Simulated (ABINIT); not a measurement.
# Fe (Fmmm) in ABINIT: single point with WC

Aim: the single point of Fe with WC.

Program: ABINIT 10.8.3 (patched build). These are calculated values, not measurements. Logs are shortened: lines on timing, memory, paths and dates and some standing lists are left out, and cuts for length are marked. The log counts tension as positive stress, the text compression.

## 1. The structure

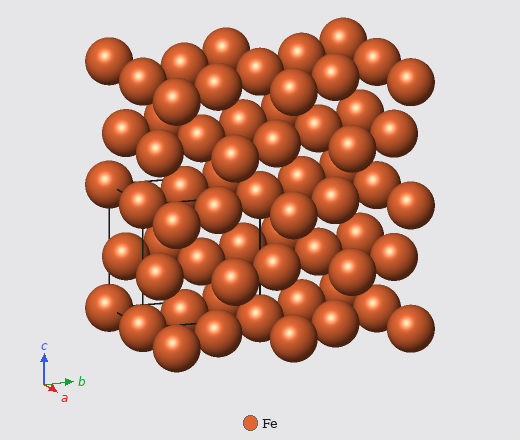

The structure, seen slightly off an axis (iron orange).

## 2. Single point, WC, collinear spin, ferromagnetic start

The input, run.abi:

```
# Pseudopotentials
pp_dirpath "./"
pseudos "Fe.GGA_PBE-JTH.xml"

# Structure
acell 5.2205685297 4.6699410662 4.6349071117
rprim
     0.0000000000     0.7028652530     0.7113230181
     0.6063546897     0.0000000000     0.7951943098
     0.6109379536     0.7916784807     0.0000000000
ntypat 1
znucl 26
natom 1
typat 1
xred
     0.0000000000     0.0000000000     0.0000000000
chkprim 0
chksymtnons 0
tolsym 1.0e-6

# Plane-wave basis
ecut 843.552974 eV
pawecutdg 53.0
pawxcdev 0

# k points
kptopt 1
ngkpt 10 10 10
nshiftk 1
shiftk 0.0 0.0 0.0

# Exchange and correlation
ixc 23

# Bands and occupations
nband 13
occopt 3
tsmear 0.05 eV

# Spin
nsppol 2
spinat
     0.0000000000     0.0000000000     3.0000000000

# SCF cycle
nstep 100
tolvrs 1.0e-9

# Output
iomode 3
prtwf 0
prtden 0
prteig 0
prtebands 0
```

Potentials or basis: JTH PAW PBE v2.0.

Launch:

```console
$ abinit run.abi > log 2>&1
```

run.abo:

```text
.Version 10.8.3 of ABINIT
 Symmetries : space group Fm m m (# 69); Bravais oF (face-center ortho.)
================================================================================
 Values of the parameters that define the memory need of the present run
     intxc =       0    ionmov =       0      iscf =      17    lmnmax =      18
     lnmax =       6     mgfft =      30  mpssoang =       3    mqgrid =    3001
     natom =       1  nloc_mem =       2    nspden =       2   nspinor =       1
    nsppol =       2      nsym =       8    n1xccc =       1    ntypat =       1
    occopt =       3   xclevel =       2
       mpw =         653          nfft =       27000          nkpt =         171
 PAW method is used; the additional fine FFT grid is defined by:
   mgfftf=        36    nfftf =     46656
================================================================================
================================================================================

--------------------------------------------------------------------------------
------------- Echo of variables that govern the present computation ------------
--------------------------------------------------------------------------------
 -outvars: echo values of preprocessed input variables --------
            acell      5.2205685297E+00  4.6699410662E+00  4.6349071117E+00 Bohr
              amu      5.58470000E+01
          chkprim           0
      chksymtnons           0
             ecut      3.10000000E+01 Hartree
                       outvar_i_n : Printing only first  50 k-points.
              ixc          23
                       outvar_i_n : Printing only first  50 k-points.
         kptrlatt       10    0    0      0   10    0      0    0   10
          kptrlen      4.63490711E+01
            natom           1
            nband          13
            ngfft          30      30      30
          ngfftdg          36      36      36
             nkpt         171
           nspden           2
           nsppol           2
            nstep         100
             nsym           8
           ntypat           1
                       prtocc : prtvol=0, do not print more k-points.
                       1.000000  1.000000  1.000000  1.000000  1.000000  1.000000
                       1.000000  1.000000  0.000000  0.000000  0.000000  0.000000
                       0.000000
                       1.000000  1.000000  1.000000  1.000000  1.000000  1.000000
                       1.000000  1.000000  0.000000  0.000000  0.000000  0.000000
                       0.000000
                       1.000000  1.000000  1.000000  1.000000  1.000000  1.000000
                       1.000000  1.000000  0.000000  0.000000  0.000000  0.000000
                       0.000000
                       1.000000  1.000000  1.000000  1.000000  1.000000  1.000000
                       1.000000  1.000000  0.000000  0.000000  0.000000  0.000000
                       0.000000
                       1.000000  1.000000  1.000000  1.000000  1.000000  1.000000
                       1.000000  1.000000  0.000000  0.000000  0.000000  0.000000
                       0.000000
                       1.000000  1.000000  1.000000  1.000000  1.000000  1.000000
                       1.000000  1.000000  0.000000  0.000000  0.000000  0.000000
[... 118 lines left out ...]
                       1.000000  1.000000  1.000000  1.000000  1.000000  1.000000
                       1.000000  1.000000  0.000000  0.000000  0.000000  0.000000
                       0.000000
                       1.000000  1.000000  1.000000  1.000000  1.000000  1.000000
                       1.000000  1.000000  0.000000  0.000000  0.000000  0.000000
                       0.000000
                       1.000000  1.000000  1.000000  1.000000  1.000000  1.000000
                       1.000000  1.000000  0.000000  0.000000  0.000000  0.000000
                       0.000000
                       1.000000  1.000000  1.000000  1.000000  1.000000  1.000000
                       1.000000  1.000000  0.000000  0.000000  0.000000  0.000000
                       0.000000
                       1.000000  1.000000  1.000000  1.000000  1.000000  1.000000
                       1.000000  1.000000  0.000000  0.000000  0.000000  0.000000
                       0.000000
                       prtocc : prtvol=0, do not print more k-points.
           occopt           3
        pawecutdg      5.30000000E+01 Hartree
         pawxcdev           0
           prtden           0
        prtebands           0
           prteig           0
            prtwf           0
            rprim      0.0000000000E+00  7.0286525300E-01  7.1132301810E-01
                       6.0635468970E-01  0.0000000000E+00  7.9519430980E-01
                       6.1093795360E-01  7.9167848070E-01  0.0000000000E+00
          spgroup          69
           spinat      0.0000000000E+00  0.0000000000E+00  3.0000000000E+00
           tolsym      1.00000000E-06
           tolvrs      1.00000000E-09
           tsmear      1.83746611E-03 Hartree
            typat      1
           useylm           1
                       outvars : Printing only first  50 k-points.
            znucl       26.00000

================================================================================

[... 91 lines left out ...]
lattice_angles: [ 68.257,  56.190,  55.553, ] # degrees, (23, 13, 12)
lattice_volume:   7.7168965E+01
convergence: {deltae: -1.748E-11, res2:  8.066E-10, residm:  5.803E-04, diffor: null, }
etotal    :  -1.24454885E+02
entropy   :   0.00000000E+00
fermie    :   3.28439328E-01
cartesian_stress_tensor: # hartree/bohr^3
- [  5.62840880E-04,   2.70447715E-12,  -4.81821078E-12, ]
- [  2.70447715E-12,   2.32923978E-04,   1.65599427E-12, ]
- [ -4.81821078E-12,   1.65599427E-12,   2.82225177E-04, ]
pressure_GPa:  -1.0572E+01
xred      :
- [  0.0000E+00,   0.0000E+00,   0.0000E+00, Fe]
cartesian_forces: # hartree/bohr
- [ -0.00000000E+00,  -0.00000000E+00,  -0.00000000E+00, ]
force_length_stats: {min:   0.00000000E+00, max:   0.00000000E+00, mean:   0.00000000E+00, }
...

 Integrated electronic and magnetization densities in atomic spheres:
 ------------------------------------------------------------------------------------------------------------
 Radius=ratsph(iatom), smearing ratsm=  0.0000. Diff(up-dn)=approximate z local magnetic moment.
    Atom    Radius    up_density   dn_density  Total(up+dn)  Diff(up-dn)
    1 Fe   2.11532     8.307222     6.109821     14.417044     2.197401
 ------------------------------------------------------------------------------------------------------------
  Sum:                 8.307222     6.109821     14.417044     2.197401
 Total magnetization (from the atomic spheres):                2.197401
 Total magnetization (exact up - dn):                          2.155131

================================================================================

 ----iterations are completed or convergence reached----

 Mean square residual over all n,k,spin=   25.565E-08; max=  58.029E-05
 reduced coordinates (array xred) for    1 atoms
       0.000000000000      0.000000000000      0.000000000000
 rms dE/dt=  0.0000E+00; max dE/dt=  0.0000E+00; dE/dt below (all hartree)
    1       0.000000000000      0.000000000000      0.000000000000

 cartesian coordinates (angstrom) at end:
    1      0.00000000000000     0.00000000000000     0.00000000000000

 cartesian forces (hartree/bohr) at end:
    1     -0.00000000000000    -0.00000000000000    -0.00000000000000
 frms,max,avg= 0.0000000E+00 0.0000000E+00   0.000E+00  0.000E+00  0.000E+00 h/b

 cartesian forces (eV/Angstrom) at end:
    1     -0.00000000000000    -0.00000000000000    -0.00000000000000
 frms,max,avg= 0.0000000E+00 0.0000000E+00   0.000E+00  0.000E+00  0.000E+00 e/A
 length scales=  5.220568529700  4.669941066200  4.634907111700 bohr
              =  2.762605892000  2.471226386817  2.452687216500 angstroms
 Fermi (or HOMO) energy (hartree) =   0.32844   Average Vxc (hartree)=  -0.47222
 Magnetization (Bohr magneton)=  2.15512786E+00
 Total spin up =  9.07756393E+00   Total spin down =  6.92243607E+00
 Eigenvalues (hartree) for nkpt= 171  k points, SPIN UP:
 kpt#   1, nband= 13, wtk=  0.00100, kpt=  0.0000  0.0000  0.0000 (reduced coord)
  -2.90098   -1.64876   -1.64845   -1.64819    0.01407    0.23821    0.24172    0.25425
   0.27984    0.29395    1.19112    1.24556    1.25484
      occupation numbers for kpt#   1
   1.00000    1.00000    1.00000    1.00000    1.00000    1.00000    1.00000    1.00000
   1.00000    1.00000    0.00000    0.00000    0.00000
 prteigrs : prtvol=0 or 1, do not print more k-points.

 Eigenvalues (hartree) for nkpt= 171  k points, SPIN DOWN:
 kpt#   1, nband= 13, wtk=  0.00100, kpt=  0.0000  0.0000  0.0000 (reduced coord)
  -2.80632   -1.55650   -1.55577   -1.55563    0.02283    0.30311    0.30830    0.32667
   0.37315    0.39499    1.18461    1.24114    1.25183
      occupation numbers for kpt#   1
   1.00000    1.00000    1.00000    1.00000    1.00000    1.00000    0.99998    0.72397
   0.00000    0.00000    0.00000    0.00000    0.00000
 prteigrs : prtvol=0 or 1, do not print more k-points.

--- !EnergyTerms
iteration_state     : {dtset: 1, }
comment             : Components of total free energy in Hartree
kinetic             :  1.22261663243577E+01
hartree             :  2.36344457231454E+01
xc                  : -3.41659652256317E+00
Ewald energy        : -8.68344213539769E+01
psp_core            :  6.44404377548034E+00
local_psp           : -6.51335331663676E+01
PAW spherical_terms : -1.13747116924577E+01
internal            : -1.24454606912382E+02
'-kT*entropy'       : -2.69761842631628E-04
total_energy        : -1.24454876674225E+02
total_energy_eV     : -3.38658971937826E+03
...

--- !EnergyTermsDC
iteration_state     : {dtset: 1, }
comment             : '"Double-counting" decomposition of free energy'
band_energy         : -1.34037977965840E+01
Ewald energy        : -8.68344213539769E+01
psp_core            :  6.44404377548034E+00
xc_dc               : -2.25874482896648E+01
PAW spherical_terms : -8.07299112896969E+00
internal            : -1.24454614793715E+02
'-kT*entropy'       : -2.69761842631628E-04
total_energy_dc     : -1.24454884555558E+02
total_energy_dc_eV  : -3.38658993384026E+03
...

--- !EnergyTermsWithPAWCore
iteration_state     : {dtset: 1, }
comment             : 'Components of total free energy, including PAW core contributions'
Total energy        : -1.27239518402367E+03
Total energy DC     : -1.27239519190500E+03
Total energy (eV)   : -3.46236368099941E+04
Total energy DC (eV): -3.46236370244561E+04
...

 Cartesian components of stress tensor (hartree/bohr^3)
  sigma(1 1)=  5.62840880E-04  sigma(3 2)=  1.65599427E-12
  sigma(2 2)=  2.32923978E-04  sigma(3 1)= -4.81821078E-12
  sigma(3 3)=  2.82225177E-04  sigma(2 1)=  2.70447715E-12

-Cartesian components of stress tensor (GPa)         [Pressure= -1.0572E+01 GPa]
- sigma(1 1)=  1.65593504E+01  sigma(3 2)=  4.87210335E-08
- sigma(2 2)=  6.85286004E+00  sigma(3 1)= -1.41756655E-07
- sigma(3 3)=  8.30335139E+00  sigma(2 1)=  7.95684650E-08

== END DATASET(S) ==============================================================
================================================================================

 -outvars: echo values of variables after computation  --------
            acell      5.2205685297E+00  4.6699410662E+00  4.6349071117E+00 Bohr
           etotal     -1.2445488456E+02
            fcart     -0.0000000000E+00 -0.0000000000E+00 -0.0000000000E+00
            rprim      0.0000000000E+00  7.0286525300E-01  7.1132301810E-01
                       6.0635468970E-01  0.0000000000E+00  7.9519430980E-01
                       6.1093795360E-01  7.9167848070E-01  0.0000000000E+00
           strten      5.6284088016E-04  2.3292397848E-04  2.8222517728E-04
                       1.6559942711E-12 -4.8182107764E-12  2.7044771548E-12
 Calculation completed.
```

It took 2.2 min on 1 thread of Arm Neoverse V1, shared host; peak memory 0.18 GiB.

Results:

- Free energy: -3386.5899 eV
- Pressure: -10.6 GPa
- Band gap on the k mesh: none (metal or under the smearing width)
- Net moment: 2.16 μB per cell
- Site moments: Fe +2.20 μB
- Valence electrons inside the program's atomic spheres: Fe 14.42 (radii [1.1194] Å)

Caveat: the PAW data sets were made with another functional, which shifts forces and pressure a little.
